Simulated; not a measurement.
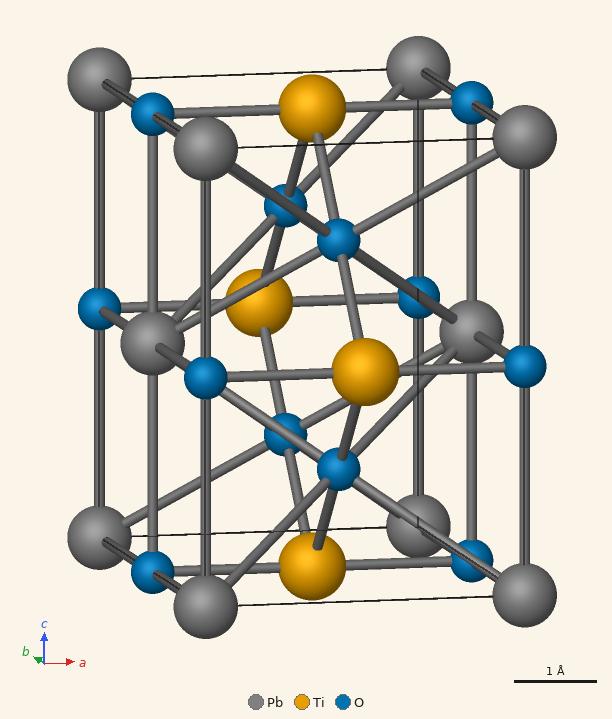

Ball-and-stick drawing of the structure, looking slightly off an axis. The wireframe shows the cell (the run's own, in a reduced setting).

```xyz
10
Lattice="0.0000 3.9999 0.0000 3.9999 0.0000 3.9999 3.9999 0.0000 -3.9999" Properties=species:S:1:pos:R:3 pbc="T T T"
Pb    0.0000    0.0000    0.0000
Pb    3.9999    0.0000    0.0000
Ti    1.9999    1.9999   -1.9999
Ti    1.9999    1.9999    1.9999
O     3.9999    1.9999   -1.9999
O     3.9999    1.9999    1.9999
O     1.9999    0.0000   -1.9999
O     1.9999    0.0000    1.9999
O     1.9999    1.9999    0.0000
O     5.9998    1.9999    0.0000
```

Run with an electronic-structure code, DFT, PAW plane waves, r2SCAN and these settings: E_cut = 500 eV, k-points about 0.28 Å⁻¹ apart, Gaussian smearing of 0.042 eV, collinear spins.

### What does a Bader analysis give?

Ti +2.34 e; Pb +1.45 e; O -1.26 e.

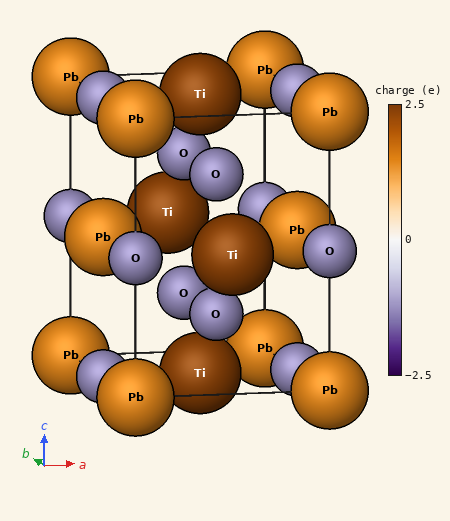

The atoms coloured by those charges.

The picture shows a measured structure from the Crystallography Open Database, scaled to 102.7 % of the listed volume; the geometry isn't optimised. It went into a calculation with the program.

At this level of theory the cell isn't at rest (stretched, at -8 GPa), so its distances can differ from those at equilibrium, the more so the softer the solid.

The run behind this (10 atoms in its input) took 50 s on 2 threads (processor not recorded). The program was a development build.
